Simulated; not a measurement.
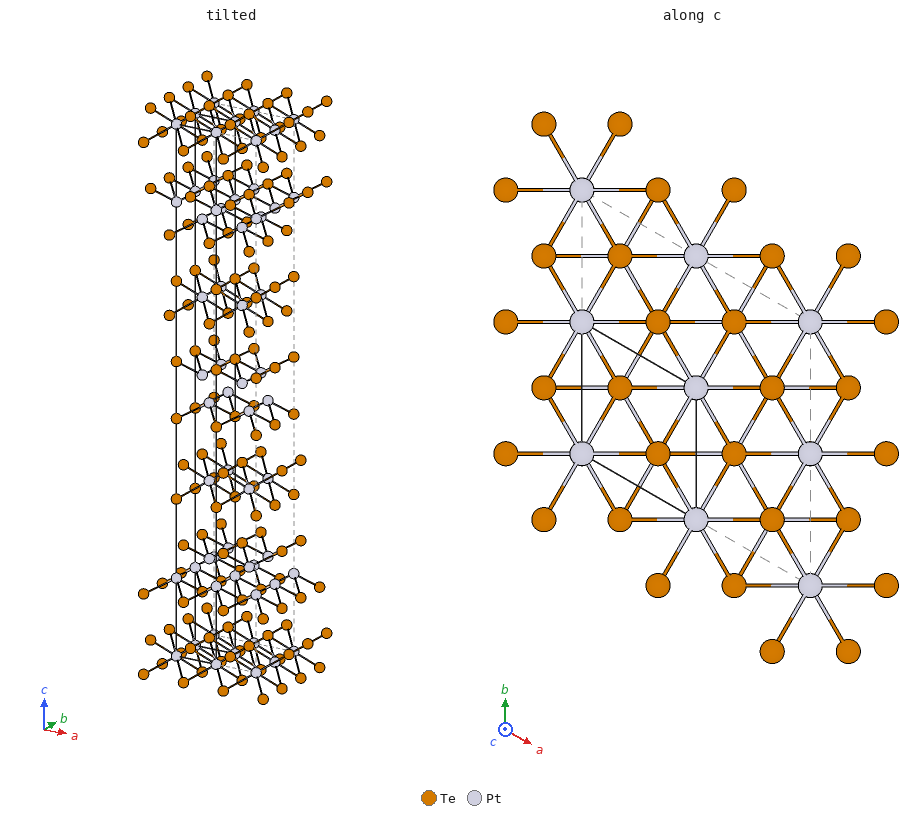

Crystal structure, ball-and-stick style, seen slightly off an axis and along the c axis. The structure is repeated 2×2×1 times; solid lines mark one conventional unit cell. A few atoms beyond the faces are included.

Te$_{4}$Pt$_{3}$, space group R-3m (No. 166), a = 4.00 Å, b = 4.00 Å, c = 36.12 Å, α = 90.00°, β = 90.00°, γ = 120.00°.

Electronic-structure method: DFT, r2SCAN, plane waves, PAW. Parameters: plane waves up to 500 eV, k-points about 0.23 Å⁻¹ apart, Fermi-Dirac smearing of 0.02 eV, no spin polarisation.

### Is the electronic structure metallic or gapped?

No gap: in this calculation bands cross the Fermi level.

### Would the cell expand or shrink if it could?

The computed pressure is 1.5 GPa (compressed: it would expand).

The structure was taken from a structure as deposited in the Crystallography Open Database. Earlier steps of the study may have refined or changed the cell and positions. It went into a calculation with the program.

Cost: the r2SCAN single point behind this (7 atoms in its input) took 36 s of wall time on 2 threads of AMD EPYC 7R13 (Zen 3), with a peak memory of 1.4 GiB. The host was shared, and the program was a development build.
